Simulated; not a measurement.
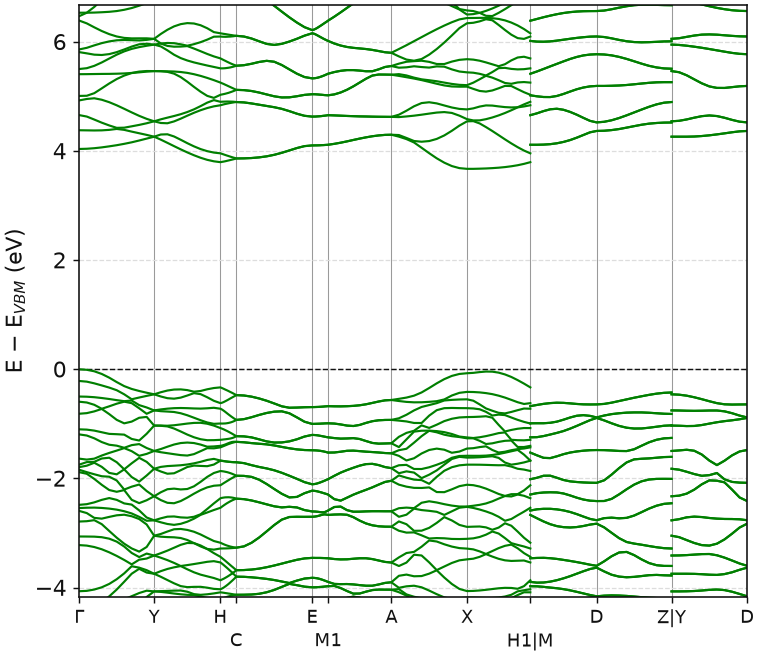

Band structure. Energies are counted from the top of the valence band.

> Which of these calculations gave it?
A. monoclinic ZrO$_{2}$, space group P2_1/c, 12 atoms in the cell (a = 5.15 Å, b = 5.20 Å, c = 5.32 Å, α = 90.00°, β = 99.16°, γ = 90.00°); PBE
B. rocksalt MgSe, space group Fm-3m (No. 225), 2 atoms in the primitive cell (cubic a = 5.451 Å); PBE0
C. rocksalt ZrS, space group Fm-3m, 2 atoms in the primitive cell (cubic a = 5.250 Å); r2SCAN

A. A wide-gap semiconductor or insulator. The gap along this path is 3.67 eV, from the valence-band top at Γ to the conduction-band bottom at X; the smallest direct gap, between X and H1, is only slightly larger at 3.72 eV. At X the top valence band lies only 0.07 eV lower. The top valence level at Γ is a single band, not degenerate (spin aside). The top valence band spans 0.7 eV and the lowest conduction band 0.8 eV.

PBE, built-in PAW, no spin polarisation, no spin-orbit coupling, 5×5×5 k mesh, 420 eV cutoff.

LDA, GGA and most meta-GGA functionals understate gaps. The cell is at 5 GPa in this functional. In reduced coordinates of the cell that was run, Y is (0, 0, 0.5), H is (−0.434, 0, 0.571), C is (−0.5, 0, 0.5), E is (−0.5, 0.5, 0.5), M1 is (−0.566, 0.5, 0.429), A is (−0.5, 0.5, 0), X is (−0.5, 0, 0), H1 is (−0.566, 0, 0.429), M is (−0.434, 0.5, 0.571), D is (0, 0.5, 0.5) and Z is (0, 0.5, 0).

Wall time of the runs: r2SCAN band structure (2 atoms), 4 s on 2 threads of Arm Neoverse V1; PBE band structure (12 atoms), 50 s on 2 threads of Arm Neoverse V1; PBE0 band structure (2 atoms), 55 s on one NVIDIA H100 GPU, with 2 threads of AMD EPYC 7R13 (Zen 3). Each time covers all that its run computed. The hosts were shared with other jobs. The program was a development build.
